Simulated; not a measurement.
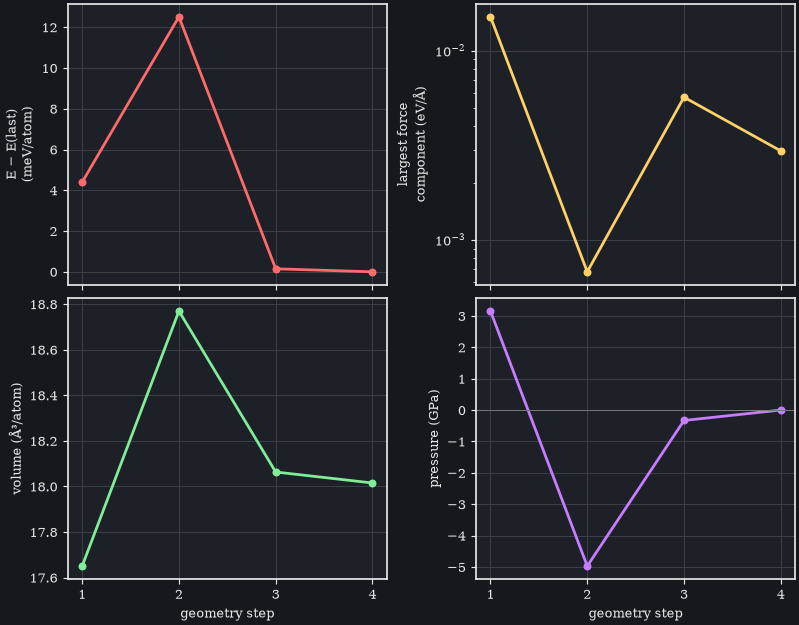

History of a geometry optimisation. The run: Au (Cmcm, 2 atoms in the cell), by the program, DFT PBE, scalar-relativistic, plane waves, PAW; cutoff 420 eV, 16×16×10 k-mesh, Gaussian smearing of 0.1 eV. Atoms and cell relax. A closing SCF on a freshly chosen basis isn't drawn.

The optimisation met its thresholds at geometry 4, counting the start as the first. The energy fell by about 4.4 meV/atom from the first step to the last. Step 2 went uphill and was rejected by the line search. The largest force component goes from about 0.015 eV/Å at the start to 3 × 10⁻³ eV/Å at the end. The volume grows from 17.65 to 18.02 Å³ per atom (+2.1 %), overshooting to 18.77 at step 2, as the pressure goes from 3.2 GPa to about 0 GPa.

Cost: the PBE cell relaxation behind this (2 atoms in its input) took 70 s (wall time) on one thread (processor not recorded). The program was a development build.
